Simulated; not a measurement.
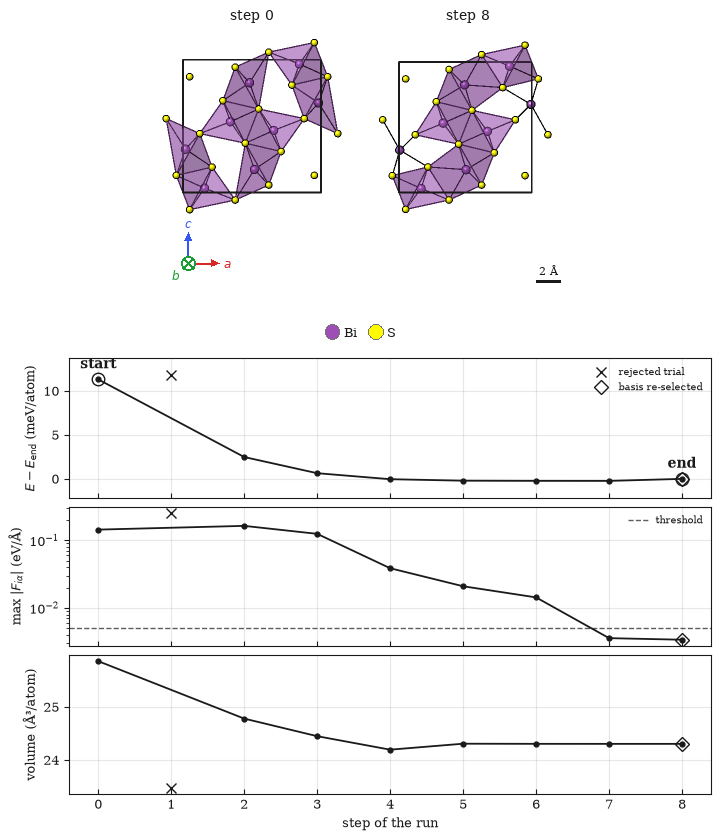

First and last geometry of a relaxation of a crystal of Bi₂S₃ (built on the database structure type), with the history of the run. Style: polyhedral. Shown: the cell of the calculation, along the b axis.

Level of theory: DFT, PBE-D3(BJ), plane waves, PAW.

Input file:
```yaml
crystal:
  lattice:
    - [11.5935907458, 0.0, 0.0]
    - [0.0, 3.99779374, 0.0]
    - [0.0, 0.0, 11.1606176657]
  atoms:
    - { symbol: Bi, position: [0.01755372, 0.25, 0.32634412] }
    - { symbol: Bi, position: [0.98244628, 0.75, 0.67365588] }
    - { symbol: Bi, position: [0.48244628, 0.75, 0.82634412] }
    - { symbol: Bi, position: [0.51755372, 0.25, 0.17365588] }
    - { symbol: Bi, position: [0.1564718, 0.75, 0.03264083] }
    - { symbol: Bi, position: [0.8435282, 0.25, 0.96735917] }
    - { symbol: Bi, position: [0.3435282, 0.25, 0.53264083] }
    - { symbol: Bi, position: [0.6564718, 0.75, 0.46735917] }
    - { symbol: S, position: [0.45179186, 0.75, 0.37124976] }
    - { symbol: S, position: [0.54820814, 0.25, 0.62875024] }
    - { symbol: S, position: [0.04820814, 0.25, 0.87124976] }
    - { symbol: S, position: [0.95179186, 0.75, 0.12875024] }
    - { symbol: S, position: [0.12159663, 0.75, 0.44355234] }
    - { symbol: S, position: [0.87840338, 0.25, 0.55644766] }
    - { symbol: S, position: [0.37840338, 0.25, 0.94355234] }
    - { symbol: S, position: [0.62159662, 0.75, 0.05644766] }
    - { symbol: S, position: [0.71064012, 0.25, 0.30865754] }
    - { symbol: S, position: [0.28935987, 0.75, 0.69134246] }
    - { symbol: S, position: [0.78935988, 0.75, 0.80865754] }
    - { symbol: S, position: [0.21064013, 0.25, 0.19134246] }
kpoints:
  mp_grid: { grid: [2, 6, 2] }
hamiltonian:
  xc: pbe
  dispersion: d3bj
scf:
  occupations: { method: fermi_dirac, width: 0.02 }
relax:
  f_tol: 0.005
  cell: {}
```

What do the curves and the structures tell?

Answer. It converged. After 6 accepted moves (8 points after the start) the energy has fallen by 11.3 meV per atom. Largest force component: 0.14 eV/Å at the start, 0.0034 eV/Å at the end. The pressure goes from −1.04 to 0.00 GPa. The line search rejected the trial step at point 1 of the run, counted from 0. At 1 point the geometry stayed and the basis and grid were re-selected for the new cell (energy shift of 0.2 meV per atom at most each time). The largest moves relative to the cell, 0.13 Å, are those of Bi1, Bi2, Bi3 and Bi4. Bi4 goes roughly along −a. Largest moves by element: Bi 0.13 Å, S 0.10 Å. The drawn cell changes as follows: a 11.594 → 11.147 Å (−3.9 %), b 3.998 → 3.978 Å (−0.5 %), c 11.161 → 10.961 Å (−1.8 %); the volume changes by −6.0 %. Near-neighbour distances that change, for instance: Bi1–S17 3.564 → 3.212 Å, Bi5–S15 3.407 → 3.229 Å, Bi1–S14 3.033 → 2.923 Å, Bi1–S12 3.072 → 2.988 Å. Bond angles that change, for instance: S14–Bi1–S20 156.1° → 150.2°, S13–Bi1–S20 84.2° → 80.3°, S12–Bi1–S14 118.4° → 121.5°. The space group stays Pnma (No. 62). The run took 36 s on 1 × NVIDIA H100 80GB HBM3 with 2 threads of AMD EPYC 7R13 Processor (Zen 3) (shared host), peak memory 1.3 GiB.
